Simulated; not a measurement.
**Run report: Ga$_{2}$As$_{2}$H, geometry relaxation (part 1 of 3)**

System: Ga$_{2}$As$_{2}$H (slab, 5 atoms in the cell).
Method: DFT PBE, scalar-relativistic, plane waves, PAW, PAW set soft_1, spin-polarised.

The structure derives from an entry of the Crystallography Open Database. The input holds or restrains some coordinates.

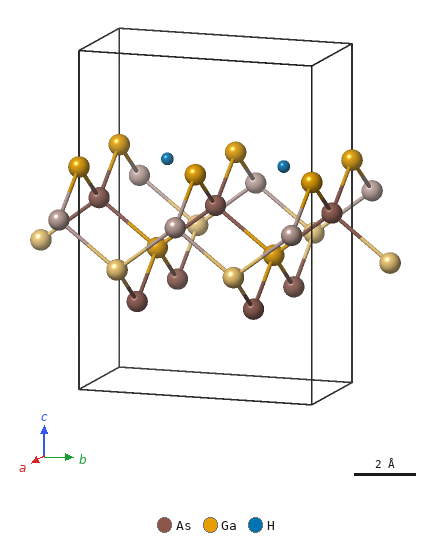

**Figure 1.** The starting structure (ball-and-stick view of the 1 × 2 repeat of the cell, with the vacuum cut short, seen slightly off an axis; neighbours outside the cell are drawn fainter). An atom can appear more than once, as a periodic image.

Input:
```yaml
crystal:
  lattice:
    - [4.0629609257, 0.0, 0.0]
    - [0.0, 4.0629609257, 0.0]
    - [0.0, 0.0, 19.890498656]
  atoms:
    - { symbol: As, position: [0.0, 0.5, 0.2011010417] }
    - { symbol: Ga, position: [0.5, 0.5, 0.2733201266] }
    - { symbol: As, position: [0.5, 0.0, 0.351101968] }
    - { symbol: Ga, position: [0.0, 0.0, 0.4218345051] }
    - { symbol: H, position: [0.25, 0.5, 0.4137904634], spin: 1.0 }
basis:
  ecutwfc: 420
kpoints:
  mp_grid: { grid: [7, 7, 1] }
hamiltonian:
  xc: pbe
  pseudopotentials: { kind: paw, paw: { folder: soft_1 } }
scf:
  occupations: { method: gaussian, width: 0.05 }
output:
  forces: true
  eigenvalues: true
  populations: true
  write_density: true
  write_potential: true
  elf: true
  volumetric_format: npy
magnetization:
  spin_polarized: true
relax:
  adjacent_minimum: "off"
  f_tol: 0.025
  max_steps: 16
  constraints: [{ sites: [0, 1, 2, 3] }, { sites: [4], fix: xy }]
efield:
  axis: 3
  dipole_correction: true
  ramp_width: 0.04
```

Run on 2 threads of Arm Neoverse V2, 24 GiB of memory available, shared host.

Run as:
```bash
dft run input.yaml --threads 2 --pin off --max-ram 6144MiB --backend cpu --events-out ev --progress --plain --runs-dir out
```

The program's output:
```
Engine: dft, aarch64-unknown-linux-gnu
Pseudopotentials: kind: paw
Pseudopotential: As, paw, valence charge 15, recommended cutoff 420 eV (normal), [file]
Pseudopotential: Ga, paw, valence charge 13, recommended cutoff 420 eV (normal), [file]
Pseudopotential: H, paw, valence charge 1, recommended cutoff 420 eV (normal), [file]
Functional definition: PBE
  parameter kappa = 0.804
  parameter beta = 0.06672455060314922
  exchange = pbe_x(kappa = kappa, mu = beta*pi^2/3)
  correlation = pbe_c(beta = beta)
Crystal: 5 atoms, lattice volume = 328.345 Å³
Basis set: ecut = 420 eV, 6467 PW (Γ), exchange–correlation on 60×60×270 points (8 copies of the dense FFT grid, shifted against one another)
Bands: 35, of which v1, the nominal top of the filled ones, is band 29 counted from 1 (28 counted from 0)
Symmetry: 2 space group operations
k-points: 16 of 49 (time reversal used)
Non-local potential: As, projectors of the file, l = 0: 2, l = 1: 2, l = 2: 3, l = 3: 1
Non-local potential: Ga, projectors of the file, l = 0: 2, l = 1: 2, l = 2: 3, l = 3: 1
Non-local potential: H, projectors of the file, l = 0: 2, l = 1: 1
PAW form: soft (Blöchl's): semilocal exchange-correlation on the pseudo side does not see the compensation charge
PAW one-centre angular grid: As, 590 points (default); XC on 64 Gauss nodes
PAW one-centre angular grid: Ga, 590 points (default); XC on 64 Gauss nodes
PAW one-centre angular grid: H, 110 points (default); XC on 64 Gauss nodes
Initial density: superposition of atomic densities (neutral atoms: chi_scale 0, normalization atom)
Starting moments: Σ|m| = 1 μB on 1 of 5 sites
Initial wavefunctions: pseudopotential atomic-orbital guess
Functional: x = pbe(κ = 0.804, μ = 0.2195149727645171), c = pbe(β = 0.06672455060314922)
SCF iter   1: F=—  HF=-17291.563916 eV  |F-HF|=—  |Δ(HF+E_count)|=         —  Δρ=1.11e-2 (↑1.02e-2 ↓1.11e-2)  dr2=3.18e0  dr2_m=7.36e-2  M=0.217 μB ∫|m|=0.672 μB  β_m=0.30  ethr=3.10e-3  p=0.000 e·Å  D=1.86e-6 V/Å  ΔV_dip=-0.00 eV  dr2_dipole=8.05e-1  V_vac-E_F(+/−)=5.62/5.62 eV  ⟨swp⟩=7.3  Hψ=4878  notcnv=0  defer=3
efield: sawtooth ramp at fractional position 0.7915 (placed from the atoms, in the widest stretch of the axis that holds none; the zero of the levels goes with the place), width 0.0400; the density the first Hamiltonian is built on has a dipole p = 0.000 e·Å; the dipole correction subtracts the counter field D = 1.86e-6 V/Å, which shifts the + side's vacuum level by -0.00 eV against the − side's; the planar-averaged density in the ramp window peaks in size at 2.9e-6 e/Å³
preconditioner: auto → Resta (q_TF=auto, 2.038 Å⁻¹)  ε∞=1.9  [insulator: Δε(μ)=0.071 eV  Ē_g=13.043 eV  σ=0.050 eV  W_gap=0.62  n_scr=48 (ndim 8)  ℏωp=12.5 eV  f_vac=0.610  D(μ)=1.86/eV (n_scr^D=6)  ε∞_Penn≈1.9  vacuum switching on, ρ_ref=1.2e-2 e/Å³]
spin=Collinear: Resta preconditioning applied to the charge; magnetization (m = ρ↑ − ρ↓) channel mixes plain (no charge-response kernel on spin).
SCF iter   2: F=—  HF=-17292.338623 eV  |F-HF|=—  |Δ(HF+E_count)|=   7.75e-1  Δρ=1.26e-2 (↑9.42e-3 ↓1.26e-2)  dr2=1.58e1  dr2_m=6.62e-2  M=0.390 μB ∫|m|=0.515 μB  β_m=0.30  ethr=3.10e-3  p=0.289 e·Å  D=1.59e-1 V/Å  ΔV_dip=-3.17 eV  dr2_dipole=5.98e0  V_vac-E_F(+/−)=3.67/6.84 eV  ⟨swp⟩=3.2  Hψ=1790  notcnv=0  defer=54  κ⁻¹=1.0e0(r=1)
preconditioner: auto → LDOS  [metal: Δε(μ)=0.007 eV  Ē_g=13.146 eV  σ=0.050 eV  W_gap=0.08  n_scr=48 (ndim 8)  ℏωp=12.5 eV  f_vac=0.614  D(μ)=3.74/eV (n_scr^D=8)]
spin=Collinear: LDOS preconditioning applied to the charge; magnetization (m = ρ↑ − ρ↓) channel mixes plain (no charge-response kernel on spin).
SCF iter   3: F=—  HF=-17291.622881 eV  |F-HF|=—  |Δ(HF+E_count)|=   7.16e-1  Δρ=8.63e-3 (↑5.93e-3 ↓8.63e-3)  dr2=6.76e-1  dr2_m=4.58e-2  M=0.195 μB ∫|m|=0.462 μB  β_m=0.30  ethr=3.10e-3  p=0.102 e·Å  D=5.61e-2 V/Å  ΔV_dip=-1.12 eV  dr2_dipole=9.04e-3  V_vac-E_F(+/−)=4.88/6.00 eV  ⟨swp⟩=3.0  Hψ=1619  notcnv=0  defer=62  κ⁻¹=1.3e-3(r=2)
SCF iter   4: F=—  HF=-17291.596746 eV  |F-HF|=—  |Δ(HF+E_count)|=   2.61e-2  Δρ=4.37e-3 (↑4.19e-3 ↓4.37e-3)  dr2=1.81e-1  dr2_m=4.33e-2  M=0.108 μB ∫|m|=0.415 μB  β_m=0.30  ethr=1.19e-3  p=0.150 e·Å  D=8.28e-2 V/Å  ΔV_dip=-1.65 eV  dr2_dipole=6.80e-2  V_vac-E_F(+/−)=4.23/5.88 eV  ⟨swp⟩=3.1  Hψ=1629  notcnv=0  defer=61  κ⁻¹=8.3e-4(r=3)
SCF iter   5: F=—  HF=-17291.629011 eV  |F-HF|=—  |Δ(HF+E_count)|=   3.23e-2  Δρ=3.43e-3 (↑3.43e-3 ↓3.39e-3)  dr2=2.06e-2  dr2_m=3.05e-2  M=0.097 μB ∫|m|=0.391 μB  β_m=0.30  ethr=3.18e-4  p=0.131 e·Å  D=7.24e-2 V/Å  ΔV_dip=-1.44 eV  dr2_dipole=9.96e-4  V_vac-E_F(+/−)=4.28/5.72 eV  ⟨swp⟩=2.0  Hψ=1246  notcnv=0  defer=63  κ⁻¹=7.8e-5(r=4)
SCF iter   6: F=—  HF=-17291.656771 eV  |F-HF|=—  |Δ(HF+E_count)|=   2.78e-2  Δρ=2.77e-3 (↑2.64e-3 ↓2.77e-3)  dr2=4.20e-3  dr2_m=2.16e-2  M=0.075 μB ∫|m|=0.374 μB  β_m=0.30  ethr=3.61e-5  p=0.122 e·Å  D=6.70e-2 V/Å  ΔV_dip=-1.33 eV  dr2_dipole=3.25e-4  V_vac-E_F(+/−)=4.25/5.58 eV  ⟨swp⟩=3.0  Hψ=1821  notcnv=0  defer=65  κ⁻¹=7.6e-6(r=5)
SCF iter   7: F=—  HF=-17291.675608 eV  |F-HF|=—  |Δ(HF+E_count)|=   1.88e-2  Δρ=2.34e-3 (↑2.26e-3 ↓2.34e-3)  dr2=8.87e-4  dr2_m=1.58e-2  M=0.040 μB ∫|m|=0.357 μB  β_m=0.30  ethr=7.36e-6  p=0.121 e·Å  D=6.67e-2 V/Å  ΔV_dip=-1.33 eV  dr2_dipole=6.77e-6  V_vac-E_F(+/−)=4.21/5.54 eV  ⟨swp⟩=2.0  Hψ=1363  notcnv=0  defer=65  κ⁻¹=4.1e-6(r=6)
SCF iter   8: F=—  HF=-17291.689031 eV  |F-HF|=—  |Δ(HF+E_count)|=   1.34e-2  Δρ=2.00e-3 (↑1.91e-3 ↓2.00e-3)  dr2=3.20e-4  dr2_m=1.15e-2  M=0.010 μB ∫|m|=0.344 μB  β_m=0.30  ethr=1.56e-6  p=0.119 e·Å  D=6.56e-2 V/Å  ΔV_dip=-1.30 eV  dr2_dipole=6.62e-5  V_vac-E_F(+/−)=4.19/5.50 eV  ⟨swp⟩=2.1  Hψ=1348  notcnv=0  defer=65  κ⁻¹=3.9e-7(r=7)
SCF iter   9: F=—  HF=-17291.698553 eV  |F-HF|=—  |Δ(HF+E_count)|=   9.52e-3  Δρ=1.70e-3 (↑1.67e-3 ↓1.70e-3)  dr2=1.20e-4  dr2_m=8.53e-3  M=-0.019 μB ∫|m|=0.333 μB  β_m=0.30  ethr=5.62e-7  p=0.120 e·Å  D=6.61e-2 V/Å  ΔV_dip=-1.32 eV  dr2_dipole=1.98e-5  V_vac-E_F(+/−)=4.18/5.50 eV  ⟨swp⟩=2.4  Hψ=1381  notcnv=0  defer=65
Mixer restart at iter 9: flushing history
spin-set hold released at iteration 9 (site moments contracting): the magnetisation degrees of freedom join the quasi-Newton model from the next iteration; the mixer history was flushed
SCF iter  10: F=—  HF=-17291.705420 eV  |F-HF|=—  |Δ(HF+E_count)|=   6.87e-3  Δρ=1.46e-3 (↑1.42e-3 ↓1.46e-3)  dr2=2.18e-4  dr2_m=6.24e-3  M=-0.042 μB ∫|m|=0.325 μB  β_m=0.39  ethr=2.11e-7  p=0.120 e·Å  D=6.61e-2 V/Å  ΔV_dip=-1.32 eV  dr2_dipole=6.06e-5  V_vac-E_F(+/−)=4.18/5.49 eV  ⟨swp⟩=2.7  Hψ=1688  notcnv=0  defer=65
density mixer auto → msr1: a metal under ldos (density of states about μ 0.84 of a free-electron gas's, 48 screened modes)
SCF iter  11: F=—  HF=-17291.720153 eV  |F-HF|=—  |Δ(HF+E_count)|=   1.47e-2  Δρ=6.30e-4 (↑5.88e-4 ↓6.30e-4)  dr2=1.70e-4  dr2_m=1.11e-3  M=-0.109 μB ∫|m|=0.300 μB  β_m=0.82  ethr=2.11e-7  p=0.119 e·Å  D=6.58e-2 V/Å  ΔV_dip=-1.31 eV  dr2_dipole=6.00e-5  V_vac-E_F(+/−)=4.17/5.48 eV  ⟨swp⟩=3.4  Hψ=2094  notcnv=0  defer=65
SCF iter  12: F=—  HF=-17291.723309 eV  |F-HF|=—  |Δ(HF+E_count)|=   3.16e-3  Δρ=6.08e-5 (↑5.78e-5 ↓6.08e-5)  dr2=1.72e-5  dr2_m=6.15e-6  M=-0.155 μB ∫|m|=0.284 μB  β_m=0.73  ethr=2.11e-7  p=0.118 e·Å  D=6.52e-2 V/Å  ΔV_dip=-1.30 eV  dr2_dipole=7.71e-7  V_vac-E_F(+/−)=4.17/5.47 eV  ⟨swp⟩=3.1  Hψ=2004  notcnv=0  defer=63
SCF iter  13: F=—  HF=-17291.723320 eV  |F-HF|=—  |Δ(HF+E_count)|=   1.07e-5  Δρ=3.98e-5 (↑3.74e-5 ↓3.98e-5)  dr2=7.35e-6  dr2_m=2.84e-6  M=-0.157 μB ∫|m|=0.281 μB  β_m=0.64  ethr=2.74e-8  p=0.118 e·Å  D=6.51e-2 V/Å  ΔV_dip=-1.30 eV  dr2_dipole=8.66e-7  V_vac-E_F(+/−)=4.18/5.47 eV  ⟨swp⟩=20.1  Hψ=11107  notcnv=0
SCF iter  14: F=—  HF=-17291.723324 eV  |F-HF|=—  |Δ(HF+E_count)|=   4.63e-6  Δρ=2.60e-5 (↑2.26e-5 ↓2.60e-5)  dr2=1.01e-6  dr2_m=1.63e-6  M=-0.158 μB ∫|m|=0.278 μB  β_m=0.82  ethr=1.29e-8  p=0.118 e·Å  D=6.51e-2 V/Å  ΔV_dip=-1.29 eV  dr2_dipole=4.76e-8  V_vac-E_F(+/−)=4.18/5.47 eV  ⟨swp⟩=12.5  Hψ=9676  notcnv=0
SCF iter  15: F=—  HF=-17291.723332 eV  |F-HF|=—  |Δ(HF+E_count)|=   7.96e-6  Δρ=1.57e-5 (↑1.57e-5 ↓1.48e-5)  dr2=3.01e-7  dr2_m=6.56e-7  M=-0.159 μB ∫|m|=0.274 μB  β_m=0.91  ethr=1.78e-9  p=0.118 e·Å  D=6.51e-2 V/Å  ΔV_dip=-1.29 eV  dr2_dipole=1.87e-8  V_vac-E_F(+/−)=4.18/5.47 eV  ⟨swp⟩=12.0  Hψ=9628  notcnv=0
SCF iter  16: F=—  HF=-17291.723337 eV  |F-HF|=—  |Δ(HF+E_count)|=   4.46e-6  Δρ=8.25e-6 (↑7.58e-6 ↓8.25e-6)  dr2=1.23e-7  dr2_m=1.79e-7  M=-0.160 μB ∫|m|=0.270 μB  β_m=0.95  ethr=5.27e-10  p=0.118 e·Å  D=6.50e-2 V/Å  ΔV_dip=-1.29 eV  dr2_dipole=3.01e-8  V_vac-E_F(+/−)=4.18/5.47 eV  ⟨swp⟩=12.4  Hψ=9418  notcnv=0
SCF iter  17: F=—  HF=-17291.723338 eV  |F-HF|=—  |Δ(HF+E_count)|=   1.42e-6  Δρ=3.28e-6 (↑2.99e-6 ↓3.28e-6)  dr2=3.98e-8  dr2_m=2.48e-8  M=-0.161 μB ∫|m|=0.267 μB  β_m=0.94  ethr=2.16e-10  p=0.118 e·Å  D=6.50e-2 V/Å  ΔV_dip=-1.29 eV  dr2_dipole=7.08e-9  V_vac-E_F(+/−)=4.18/5.47 eV  ⟨swp⟩=11.0  Hψ=8256  notcnv=0
SCF iter  18: F=-17291.723338 eV  HF=-17291.723338 eV  |F-HF|=3.03e-8  |Δ(HF+E_count)|=   2.07e-7  Δρ=1.45e-6 (↑1.45e-6 ↓1.25e-6)  dr2=2.77e-8  dr2_m=2.27e-9  M=-0.161 μB ∫|m|=0.266 μB  ethr=6.98e-11  p=0.118 e·Å  D=6.50e-2 V/Å  ΔV_dip=-1.29 eV  dr2_dipole=6.46e-9  V_vac-E_F(+/−)=4.18/5.47 eV  ⟨swp⟩=10.3  Hψ=7676  notcnv=0
SCF 1 converged in 18 iterations: F = -17291.723338 eV  dr2 = 2.77e-8
  greatest PAW one-centre occupation: 0.999 electrons in one spin orbital (limit 2), on the As atom at site 0 (counted from 0), in its partial waves of l = 2
relax step   1: F+E_penalty+E_count = -17291.72333827 eV  Δ(F+E_penalty+E_count) = +0.000e0 eV  max|allowed force component| = 7.087e-1 eV/Å  Δτ_max = 0.0000 Å  (18 SCF iters, dr2 threshold 1.56e-5 eV, accepted)
Initial density: handed on by an earlier stage of this run
Starting moments: Σ|m| = 1 μB on 1 of 5 sites; this step starts from the density that it was given
Initial wavefunctions: those handed on with the density
iter 1 solved again at ethr=3.21e-5 eV; its pass at ethr=3.10e-3 eV (dr2=1.83e-2 eV) is discarded
```
